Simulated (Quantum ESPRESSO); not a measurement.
**Energy of PbS along an even scaling of the cell**

System: PbS (4 atoms in the cell).
Method: Kohn-Sham DFT of a periodic cell, LDA, PseudoDojo 0.4.1 SR LDA standard, no spin polarisation (Quantum ESPRESSO 7.5).

The 7 runs differ only in the geometry, by an even scaling of the cell at fixed fractional positions. The structure derives from a Materials Project entry.

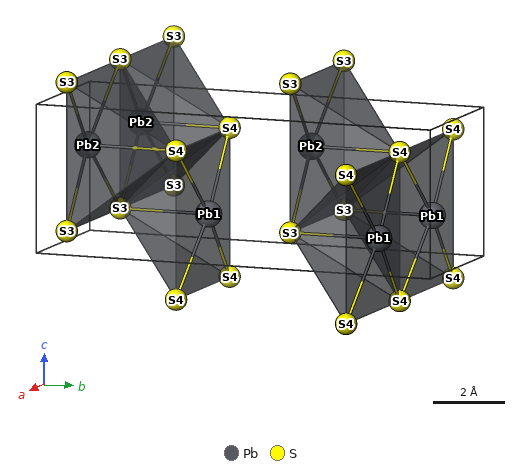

Figure 1. The structure of run 4 (polyhedral view of the cell 2 times as large as that of the calculation, set on its symmetry axes, seen slightly off an axis; polyhedra are completed across the faces of the cell; atoms are numbered from 1 in the order of the input).

**Input of run 4**
```
&CONTROL
  calculation = 'scf'
  prefix = 'pwscf'
  outdir = './tmp'
  pseudo_dir = './pseudo'
  tprnfor = .true.
  tstress = .true.
  disk_io = 'nowf'
/
&SYSTEM
  ibrav = 0
  nat = 4
  ntyp = 2
  ecutwfc = 56
  nbnd = 28
  occupations = 'smearing'
  smearing = 'fd'
  degauss = 0.00367493
/
&ELECTRONS
  conv_thr = 8d-10
  electron_maxstep = 120
  mixing_beta = 0.5
/
ATOMIC_SPECIES
Pb   207.2000 Pb.upf
S     32.0600 S.upf
CELL_PARAMETERS angstrom
   2.0799526950   -5.9912968650    0.0000000000
   2.0799526950    5.9912968650    0.0000000000
   0.0000000000    0.0000000000    4.2793209400
ATOMIC_POSITIONS crystal
Pb     0.1305633500    0.8694366500    0.2500000000
Pb     0.8694366500    0.1305633500    0.7500000000
S      0.3547970900    0.6452029100    0.2500000000
S      0.6452029100    0.3547970900    0.7500000000
K_POINTS automatic
7 7 6 0 0 0
```

Command:
```bash
OMP_NUM_THREADS=1 pw.x -in pw.in > pw.out
```

Run 3 differs from it as follows:
```diff
-   2.0799526950   -5.9912968650    0.0000000000
-   2.0799526950    5.9912968650    0.0000000000
-   0.0000000000    0.0000000000    4.2793209400
+   2.0659928603   -5.9510856073    0.0000000000
+   2.0659928603    5.9510856073    0.0000000000
+   0.0000000000    0.0000000000    4.2505997999
```

**Results, with one run withheld**

| run | volume per atom (Å³) | free energy per atom, from the lowest run given (meV) | pressure (GPa) | gap on the mesh (eV) |
| --- | --- | --- | --- | --- |
| 1 | 25.064 | 0.00 | −0.04 | 0.96 |
| 2 | 25.597 | 2.26 | −1.30 | 1.01 |
| 3 | 26.130 | ? | ? | ? |
| 4 | 26.664 | 18.26 | −3.43 | 1.10 |
| 5 | 27.197 | 31.19 | −4.33 | 1.14 |
| 6 | 27.730 | 46.94 | −5.13 | 1.16 |
| 7 | 28.263 | 65.19 | −5.84 | 1.18 |

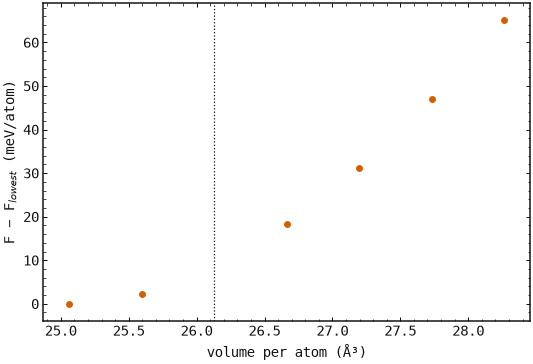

Figure 2. Free energy per atom of the runs given; the dotted line marks run 3.

Fit the runs given and predict run 3.

A cubic polynomial in V^(−2/3) (the Birch–Murnaghan form), fitted to the 6 runs given, misses them by under 0.01 meV per atom. With x = V^(−2/3) − 0.11191 Å⁻², it reads F = 19.291 − 7850.6 x + 7.9217e+05 x² + 1.3344e+06 x³ (meV per atom). At run 3 it gives 8.48 meV per atom, and the run itself gives 8.49. The slope of the fit gives a pressure −dF/dV of −2.42 GPa there, and the run prints −2.43 GPa. The fit has no minimum inside this range. The gap on the mesh goes, without turning, from 0.96 eV in run 1 to 1.18 eV in run 7; run 3 has 1.06 eV. These are gaps of this functional on this mesh, which can miss the band edges; they aren't the measured gap.

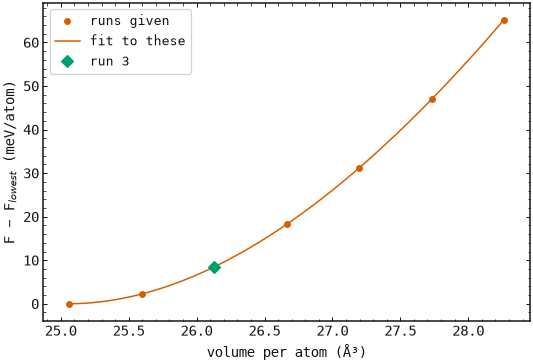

Figure 3. The fit and the withheld run.

**Some lines of the output (run 3)**
```
[...]
     number of k points=    64  Fermi-Dirac smearing, width (Ry)=  0.0037
     total energy              =    -325.34915774 Ry
     total energy              =    -325.41143394 Ry
     total energy              =    -325.42030936 Ry
     total energy              =    -325.42058788 Ry
     total energy              =    -325.42065990 Ry
     total energy              =    -325.42066299 Ry
     total energy              =    -325.42066340 Ry
     total energy              =    -325.42066354 Ry
     the Fermi energy is     8.2380 ev
!    total energy              =    -325.42066354 Ry
     The total energy is F=E-TS. E is the sum of the following terms:
     Computing stress (Cartesian axis) and pressure
          total   stress  (Ry/bohr**3)                   (kbar)     P=      -24.29
```

Notes: Spin–orbit coupling is left out, which matters for Pb.

Cost: 7 timed runs behind this (LDA single point; inputs of 4 atoms) took 3.1 to 3.6 min of wall time each (median 3.4 min), on one thread of Arm Neoverse V1. The hosts were shared with other jobs.
